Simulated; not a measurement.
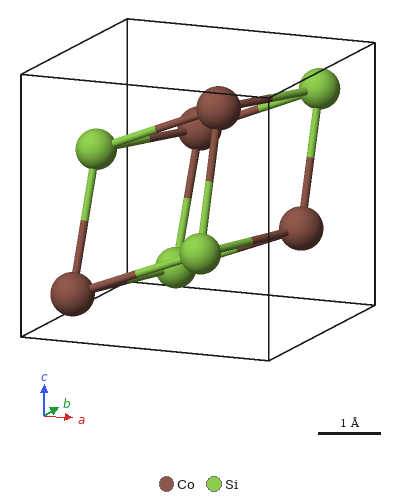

Phonons of a crystal of CoSi, at the zone centre. Style: ball-and-stick. Shown: the cell of the calculation, slightly off an axis.

These are results of DFT PBEsol, scalar-relativistic, plane waves, PAW, not measurements. Set-up: plane-wave cutoff 420 eV; k-point mesh 10 × 10 × 10; occupations gaussian; smearing width 0.15 eV; no spin polarisation.

> List the optical modes.

The calculation's cell holds 8 atoms, so there are 21 optical modes, in 9 levels. The optical modes span 2A + 2E + 5T. No level is unstable.

```tsv
level	symmetry	frequency (cm⁻¹)	activity
1	A	200	Raman-active
2	E	218	Raman-active
3	T	235	infrared- and Raman-active
4	T	256	infrared- and Raman-active
5	T	323	infrared- and Raman-active
6	E	326	Raman-active
7	T	367	infrared- and Raman-active
8	A	374	Raman-active
9	T	437	infrared- and Raman-active
```

In this calculation the crystal has no gap, so free carriers would screen its infrared response.

The displacement patterns (one member of each degenerate set), 6 of the levels:

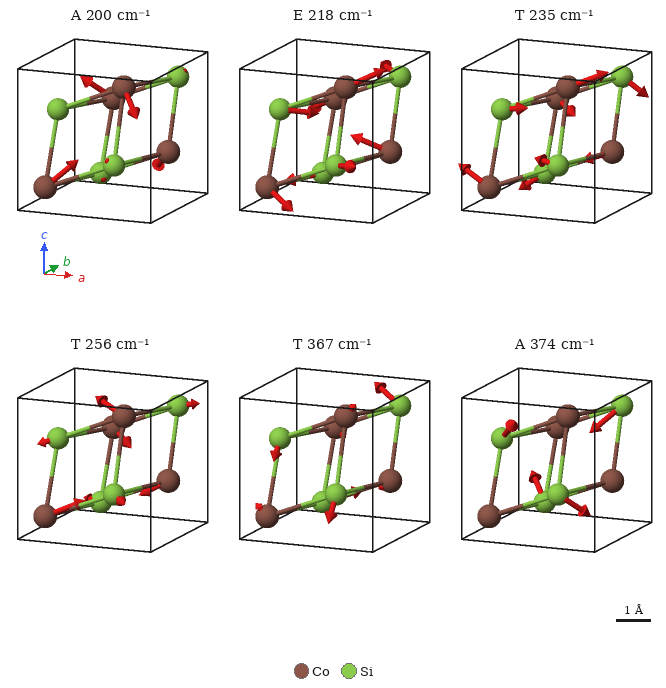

Limits of the set-up: an element that often carries a moment was run without spin polarisation.

Timing: the PBEsol phonon run behind this took 7.4 min of wall time on 2 threads of Arm Neoverse V2, with a peak memory of 1.7 GiB. Command: `dft run input.yaml --threads 2 --pin off --max-ram 5120MiB --backend cpu --events-out ev --progress --plain --runs-dir out`. The host was shared, so the time is rough. The program was a development build.
